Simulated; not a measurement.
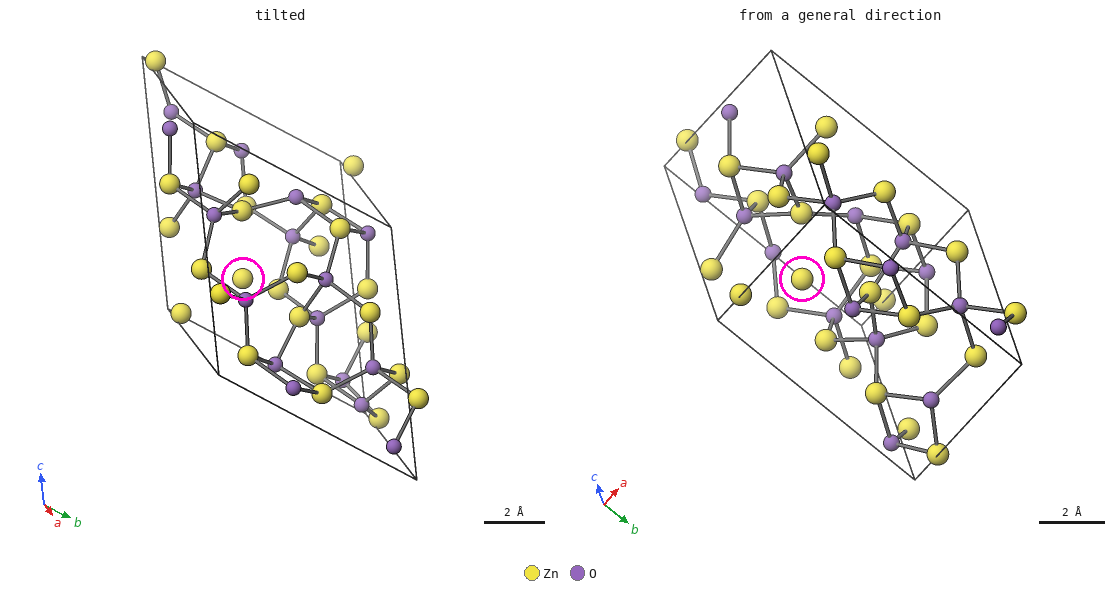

A ball-and-stick rendering, viewed slightly off an axis and from a general direction. One supercell is framed, with atoms on its boundary repeated. The host is ZnO, in a cell of 32 sites, and the cell is neutral. A ring marks the defect's site.

Question: Spot the defect.

Answer: Zinc on an oxygen site (an antisite). It has no bonds drawn to it. Some metal-metal contacts may not be counted.

The atoms were relaxed in the host's cell with DFT PBE, scalar-relativistic, plane waves, PAW.

Run time: the PBE relaxation behind this (32 atoms in its input) took 62 s of wall time on 4 threads of Arm Neoverse V1, with a peak memory of 1.8 GiB. The machine was shared, and the program was a development build.
